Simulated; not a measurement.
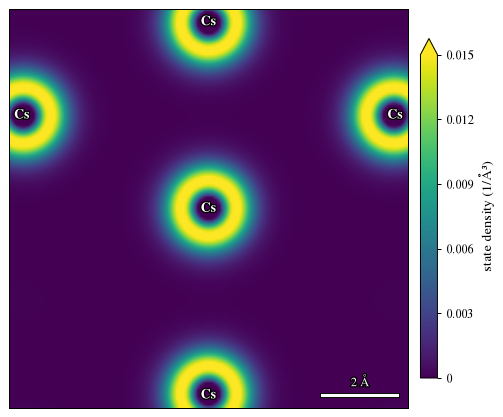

Cs. Density of the Kohn–Sham states from −10.82 to −10.58 eV about the Fermi level (a separate group of bands), scaled to one electron a cell: a map on the (001) plane of the conventional cell.

Space group Pm-3n. This isn't the usual form at ambient conditions. The cell comes from a database of computed structures, not from a measurement.

All numbers below come from DFT PBE, scalar-relativistic, plane waves, PAW.

In a PAW calculation such maps are meaningful between the atoms, not at the nuclei.

```
Cs
1.0
     9.96463    0.00000    0.00000
     0.00000    9.96463    0.00000
     0.00000    0.00000    9.96463
Cs
8
Direct
  0.00000 0.25000 0.50000
  0.00000 0.75000 0.50000
  0.50000 0.00000 0.75000
  0.50000 0.00000 0.25000
  0.75000 0.50000 0.00000
  0.25000 0.50000 0.00000
  0.50000 0.50000 0.50000
  0.00000 0.00000 0.00000
```

Q: What is the character of these states?

A: Projected on a minimal set of atomic orbitals (Löwdin), they are Cs 5p (over 95 %).
The group holds 48 electrons when full, in the cell of the calculation (8 atoms).
Little of the density lies between the atoms' surroundings.

Run times: of two timed runs behind this (inputs of 8 atoms), the shorter took 66 s of wall time and the longer 92 s, on 2 threads of Arm Neoverse N1. Launch command: `dft run input.yaml --threads 2 --pin off --max-ram 4096MiB --backend cpu --events-out ev --progress --plain --runs-dir out`. The hosts were shared, and the program was a development build.
